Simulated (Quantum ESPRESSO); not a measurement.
**SnO₂: band-structure run**

The run: band-structure run of SnO₂ (3 atoms in the cell). Method and program: Kohn-Sham DFT of a periodic cell, PBEsol, GBRV 1.5 PBEsol, no spin polarisation (Quantum ESPRESSO 7.5).

The structure derives from a Materials Project entry.

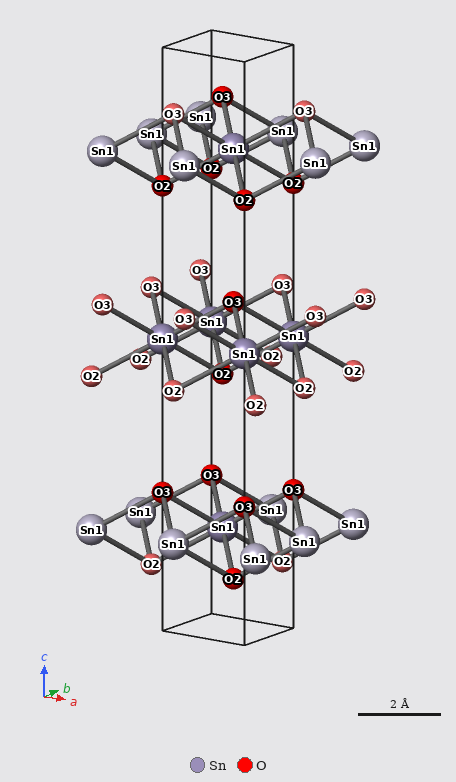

*The structure as given in the input (ball-and-stick view of the cell 3 times as large as that of the calculation, set on its symmetry axes, seen slightly off an axis; neighbours outside the cell are drawn fainter; atoms are numbered from 1 in the order of the input). An atom can appear more than once, as a periodic image.*

The input:
```
&CONTROL
  calculation = 'scf'
  prefix = 'pwscf'
  outdir = './tmp'
  pseudo_dir = './pseudo'
  tprnfor = .true.
  tstress = .true.
  disk_io = 'low'
/
&SYSTEM
  ibrav = 0
  celldm(1) = 8
  nat = 3
  ntyp = 2
  ecutwfc = 68
  ecutrho = 544
  nbnd = 20
  occupations = 'smearing'
  smearing = 'fd'
  degauss = 0.00367493
/
&ELECTRONS
  conv_thr = 6d-10
  electron_maxstep = 120
  mixing_beta = 0.5
/
ATOMIC_SPECIES
Sn   118.7100 sn_pbesol_v1.4.uspp.F.UPF
O     15.9990 o_pbesol_v1.2.uspp.F.UPF
CELL_PARAMETERS alat
  0.3819828787696   0.2205379178902   1.1339756524587
 -0.3819828787696   0.2205379178902   1.1339756524587
  0.0000000000000  -0.4410758357804   1.1339756524587
ATOMIC_POSITIONS crystal
Sn     0.5000000000    0.5000000000    0.5000000000
O      0.7628300000    0.7628300000    0.7628300000
O      0.2371700000    0.2371700000    0.2371700000
K_POINTS automatic
10 10 10 0 0 0
```

File bands.in:
```
&CONTROL
  calculation = 'bands'
  prefix = 'pwscf'
  outdir = './tmp'
  pseudo_dir = './pseudo'
  disk_io = 'low'
  verbosity = 'high'
/
&SYSTEM
  ibrav = 0
  celldm(1) = 8
  nat = 3
  ntyp = 2
  ecutwfc = 68
  ecutrho = 544
  nbnd = 20
  occupations = 'smearing'
  smearing = 'fd'
  degauss = 0.00367493
/
&ELECTRONS
  conv_thr = 1d-08
  electron_maxstep = 120
  mixing_beta = 0.5
  diago_full_acc = .true.
  startingwfc = 'random'
/
ATOMIC_SPECIES
Sn   118.7100 sn_pbesol_v1.4.uspp.F.UPF
O     15.9990 o_pbesol_v1.2.uspp.F.UPF
CELL_PARAMETERS alat
  0.3819828787696   0.2205379178902   1.1339756524587
 -0.3819828787696   0.2205379178902   1.1339756524587
  0.0000000000000  -0.4410758357804   1.1339756524587
ATOMIC_POSITIONS crystal
Sn     0.5000000000    0.5000000000    0.5000000000
O      0.7628300000    0.7628300000    0.7628300000
O      0.2371700000    0.2371700000    0.2371700000
K_POINTS crystal
60
 0.0000000000  0.0000000000  0.0000000000 1
 0.0625000000  0.0000000000  0.0000000000 1
 0.1250000000  0.0000000000  0.0000000000 1
 0.1875000000  0.0000000000  0.0000000000 1
 0.2500000000  0.0000000000  0.0000000000 1
 0.3125000000  0.0000000000  0.0000000000 1
 0.3750000000  0.0000000000  0.0000000000 1
 0.4375000000  0.0000000000  0.0000000000 1
 0.5000000000  0.0000000000  0.0000000000 1
 0.5000000000  0.0383764361 -0.0383764361 1
 0.5000000000  0.0767528722 -0.0767528722 1
 0.5000000000  0.1151293083 -0.1151293083 1
 0.5000000000  0.1535057443 -0.1535057443 1
 0.5000000000  0.1918821804 -0.1918821804 1
 0.8081178196  0.5000000000  0.1918821804 1
 0.7738825063  0.5000000000  0.2261174937 1
 0.7396471930  0.5000000000  0.2603528070 1
 0.7054118797  0.5000000000  0.2945881203 1
 0.6711765664  0.5000000000  0.3288234336 1
 0.6369412531  0.5000000000  0.3630587469 1
 0.6027059399  0.5000000000  0.3972940601 1
 0.5684706266  0.5000000000  0.4315293734 1
 0.5342353133  0.5000000000  0.4657646867 1
 0.5000000000  0.5000000000  0.5000000000 1
 0.4000000000  0.4000000000  0.4000000000 1
 0.3000000000  0.3000000000  0.3000000000 1
 0.2000000000  0.2000000000  0.2000000000 1
 0.1000000000  0.1000000000  0.1000000000 1
 0.0000000000  0.0000000000  0.0000000000 1
 0.0314491900  0.0000000000 -0.0314491900 1
 0.0628983800  0.0000000000 -0.0628983800 1
 0.0943475701  0.0000000000 -0.0943475701 1
 0.1257967601  0.0000000000 -0.1257967601 1
 0.1572459501  0.0000000000 -0.1572459501 1
 0.1886951401  0.0000000000 -0.1886951401 1
 0.2201443301  0.0000000000 -0.2201443301 1
 0.2515935202  0.0000000000 -0.2515935202 1
 0.2830427102  0.0000000000 -0.2830427102 1
 0.3144919002  0.0000000000 -0.3144919002 1
 0.3459410902  0.0000000000 -0.3459410902 1
 0.6540589098  0.3459410902  0.0000000000 1
 0.6155441823  0.3844558177  0.0000000000 1
 0.5770294549  0.4229705451  0.0000000000 1
 0.5385147274  0.4614852726  0.0000000000 1
 0.5000000000  0.5000000000  0.0000000000 1
 0.6540589098  0.6540589098  0.1918821804 1
 0.6369412531  0.6369412531  0.2261174937 1
 0.6198235965  0.6198235965  0.2603528070 1
 0.6027059399  0.6027059399  0.2945881203 1
 0.5855882832  0.5855882832  0.3288234336 1
 0.5684706266  0.5684706266  0.3630587469 1
 0.5513529699  0.5513529699  0.3972940601 1
 0.5342353133  0.5342353133  0.4315293734 1
 0.5171176566  0.5171176566  0.4657646867 1
 0.5000000000  0.5000000000  0.5000000000 1
 0.5000000000  0.0000000000  0.0000000000 1
 0.5770294549  0.0864852726  0.0864852726 1
 0.6540589098  0.1729705451  0.1729705451 1
 0.7310883647  0.2594558177  0.2594558177 1
 0.8081178196  0.3459410902  0.3459410902 1
```

Run on 2 threads of Intel Xeon (Granite Rapids), 128 GiB of memory available, shared host.

Launched with:
```bash
OMP_NUM_THREADS=1 mpirun -n 2 pw.x -nk 2 -in pw.in > pw.out
OMP_NUM_THREADS=1 mpirun -n 2 pw.x -nk 2 -in bands.in > bands.out
```

What the program printed:
```
This program is part of the open-source Quantum ESPRESSO suite
     for quantum simulation of materials; please cite
         "P. Giannozzi et al., J. Phys.:Condens. Matter 21 395502 (2009);
         "P. Giannozzi et al., J. Phys.:Condens. Matter 29 465901 (2017);
         "P. Giannozzi et al., J. Chem. Phys. 152 154105 (2020);
          URL
     in publications or presentations arising from this work. More details at

     Message from routine setup:
     using ibrav=0 with symmetry is DISCOURAGED, use correct ibrav instead

     K-points division:     npool     =       2
     Subspace diagonalization in iterative solution of the eigenvalue problem:
     a serial algorithm will be used

     G-vector sticks info
     --------------------
     sticks:   dense  smooth     PW     G-vecs:    dense   smooth      PW
     Sum        2447    1225    395                62851    22139    4017

     Using Slab Decomposition

     bravais-lattice index     =            0
     lattice parameter (alat)  =       8.0000  a.u.
     unit-cell volume          =     293.4622 (a.u.)^3
     number of atoms/cell      =            3
     number of atomic types    =            2
     number of electrons       =        26.00
     number of Kohn-Sham states=           20
     kinetic-energy cutoff     =      68.0000  Ry
     charge density cutoff     =     544.0000  Ry
     scf convergence threshold =      6.0E-10
     mixing beta               =       0.5000
     number of iterations used =            8  plain     mixing
     Exchange-correlation= SLA  PW   PSX  PSC
                           (   1   4  10   8   0   0   0)

     celldm(1)=   8.000000  celldm(2)=   0.000000  celldm(3)=   0.000000
     celldm(4)=   0.000000  celldm(5)=   0.000000  celldm(6)=   0.000000

     crystal axes: (cart. coord. in units of alat)
               a(1) = (   0.381983   0.220538   1.133976 )
               a(2) = (  -0.381983   0.220538   1.133976 )
               a(3) = (   0.000000  -0.441076   1.133976 )

     reciprocal axes: (cart. coord. in units 2 pi/alat)
               b(1) = (  1.308959  0.755728  0.293951 )
               b(2) = ( -1.308959  0.755728  0.293951 )
               b(3) = ( -0.000000 -1.511456  0.293951 )

     PseudoPot. # 1 for Sn read from file:
     sn_pbesol_v1.4.uspp.F.UPF
     Pseudo is Ultrasoft + core correction, Zval = 14.0
     Generated by new atomic code, or converted to UPF format
     Using radial grid of  891 points,  6 beta functions with:
                l(1) =   0
                l(2) =   0
                l(3) =   1
                l(4) =   1
                l(5) =   2
                l(6) =   2
     Q(r) pseudized with  8 coefficients,  rinner =    1.350   1.350   1.350
                                                       1.350   1.350

     PseudoPot. # 2 for O  read from file:
     o_pbesol_v1.2.uspp.F.UPF
     Pseudo is Ultrasoft + core correction, Zval =  6.0
     Generated by new atomic code, or converted to UPF format
     Using radial grid of  737 points,  5 beta functions with:
                l(1) =   0
                l(2) =   0
                l(3) =   1
                l(4) =   1
                l(5) =   2
     Q(r) pseudized with  8 coefficients,  rinner =    0.900   0.900   0.900
                                                       0.900   0.900

     atomic species   valence    mass     pseudopotential
     Sn               14.00   118.71000     Sn( 1.00)
     O                 6.00    15.99900     O ( 1.00)

     12 Sym. Ops., with inversion, found

   Cartesian axes

     site n.     atom                  positions (alat units)
         1        Sn     tau(   1) = (   0.0000000   0.0000000   1.7009635  )
         2        O      tau(   2) = (  -0.0000000  -0.0000000   2.5950919  )
         3        O      tau(   3) = (  -0.0000000   0.0000000   0.8068350  )

     number of k points=   116  Fermi-Dirac smearing, width (Ry)=  0.0037

     Number of k-points >= 100: set verbosity='high' to print them.

     Dense  grid:    62851 G-vectors     FFT dimensions: (  75,  75,  75)

     Smooth grid:    22139 G-vectors     FFT dimensions: (  54,  54,  54)

     Check: negative core charge=   -0.000002

     Initial potential from superposition of free atoms

     starting charge      25.0000, renormalised to      26.0000
     Starting wfcs are   17 randomized atomic wfcs +    3 random wfcs

     Self-consistent Calculation

     iteration #  1     ecut=    68.00 Ry     beta= 0.50
     Davidson diagonalization with overlap
     ethr =  1.00E-02,  avg # of iterations =  7.2

     total energy              =    -223.17938647 Ry
     estimated scf accuracy    <       0.79433242 Ry

     iteration #  2     ecut=    68.00 Ry     beta= 0.50
     Davidson diagonalization with overlap
     ethr =  3.06E-03,  avg # of iterations =  2.0

     total energy              =    -223.38863992 Ry
     estimated scf accuracy    <       0.19391493 Ry

     iteration #  3     ecut=    68.00 Ry     beta= 0.50
     Davidson diagonalization with overlap
     ethr =  7.46E-04,  avg # of iterations =  2.0

     total energy              =    -223.42363438 Ry
     estimated scf accuracy    <       0.00817886 Ry

     iteration #  4     ecut=    68.00 Ry     beta= 0.50
     Davidson diagonalization with overlap
     ethr =  3.15E-05,  avg # of iterations =  4.0

     total energy              =    -223.42437638 Ry
     estimated scf accuracy    <       0.00075894 Ry

     iteration #  5     ecut=    68.00 Ry     beta= 0.50
     Davidson diagonalization with overlap
     ethr =  2.92E-06,  avg # of iterations =  3.5

     total energy              =    -223.42449129 Ry
     estimated scf accuracy    <       0.00001579 Ry

     iteration #  6     ecut=    68.00 Ry     beta= 0.50
     Davidson diagonalization with overlap
     ethr =  6.07E-08,  avg # of iterations =  3.2

     total energy              =    -223.42450007 Ry
     estimated scf accuracy    <       0.00000178 Ry

     iteration #  7     ecut=    68.00 Ry     beta= 0.50
     Davidson diagonalization with overlap
     ethr =  6.85E-09,  avg # of iterations =  2.1

     total energy              =    -223.42450077 Ry
     estimated scf accuracy    <       0.00000030 Ry

     iteration #  8     ecut=    68.00 Ry     beta= 0.50
     Davidson diagonalization with overlap
     ethr =  1.14E-09,  avg # of iterations =  1.9

     total energy              =    -223.42450084 Ry
     estimated scf accuracy    <          2.3E-09 Ry

     iteration #  9     ecut=    68.00 Ry     beta= 0.50
     Davidson diagonalization with overlap
     ethr =  8.92E-12,  avg # of iterations =  5.0

     total energy              =    -223.42450085 Ry
     estimated scf accuracy    <          2.2E-09 Ry

     iteration # 10     ecut=    68.00 Ry     beta= 0.50
     Davidson diagonalization with overlap
     ethr =  8.45E-12,  avg # of iterations =  2.0

     End of self-consistent calculation

     Number of k-points >= 100: set verbosity='high' to print the bands.

     the Fermi energy is     7.0525 ev

!    total energy              =    -223.42450085 Ry
     estimated scf accuracy    <          8.9E-12 Ry
     smearing contrib. (-TS)   =      -0.00000000 Ry
     internal energy E=F+TS    =    -223.42450085 Ry

     The total energy is F=E-TS. E is the sum of the following terms:
     one-electron contribution =    -106.42803799 Ry
     hartree contribution      =      70.64971581 Ry
     xc contribution           =     -57.07596950 Ry
     ewald contribution        =    -130.57020916 Ry

     convergence has been achieved in  10 iterations

     Forces acting on atoms (cartesian axes, Ry/au):

     atom    1 type  1   force =     0.00000000   -0.00000000    0.00000000
     atom    2 type  2   force =     0.00000000    0.00000000    0.01465433
     atom    3 type  2   force =    -0.00000000    0.00000000   -0.01465433

     Total force =     0.020724     Total SCF correction =     0.000006

     Computing stress (Cartesian axis) and pressure

          total   stress  (Ry/bohr**3)                   (kbar)     P=      -50.18
  -0.00038514  -0.00000000  -0.00000000          -56.66       -0.00       -0.00
  -0.00000000  -0.00038514  -0.00000000           -0.00      -56.66       -0.00
  -0.00000000  -0.00000000  -0.00025316           -0.00       -0.00      -37.24

=------------------------------------------------------------------------------=
   JOB DONE.
=------------------------------------------------------------------------------=
```

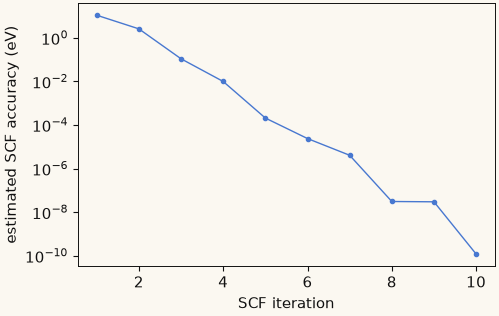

*Convergence of the self-consistent field: estimated SCF accuracy against the iteration.*

The field takes 10 iterations in all.

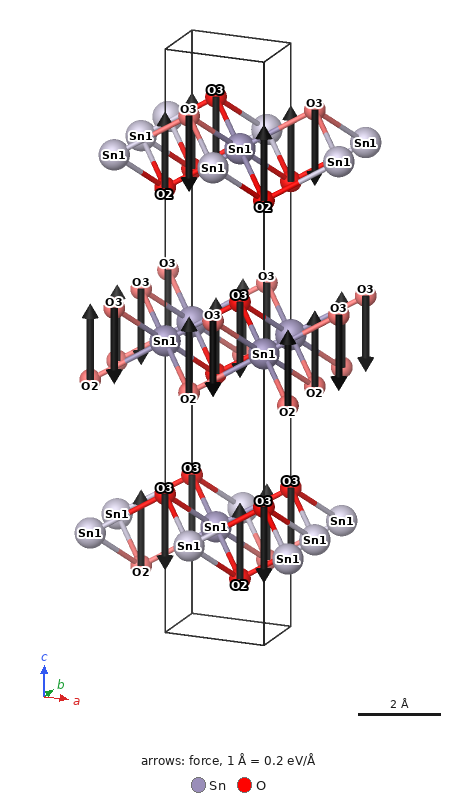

*Forces on the atoms as black arrows (ball-and-stick view of the cell 3 times as large as that of the calculation, set on its symmetry axes, seen slightly off an axis; neighbours outside the cell are drawn fainter; atoms are numbered from 1 in the order of the input).*

The largest act on O2, O3 (0.38 eV/Å). The geometry is not a stationary point of this energy.

Summary:

```csv
quantity,value
outcome,converged
space group (tolerance 0.01 Å),R-3m (166)
electrons treated,26
free energy,−3039.8452 eV
Fermi energy,7.053 eV
gap on the k-point mesh,1.86 eV
gap on the band path,1.86 eV
pressure,−5.02 GPa
largest force (length of the vector),0.377 eV/Å
wall time,97 s (CPU time 3.2 min)
peak memory,0.48 GiB
```

Notes:

The cell is under a tension of 5.0 GPa at this level, so it is not at its volume of zero pressure.
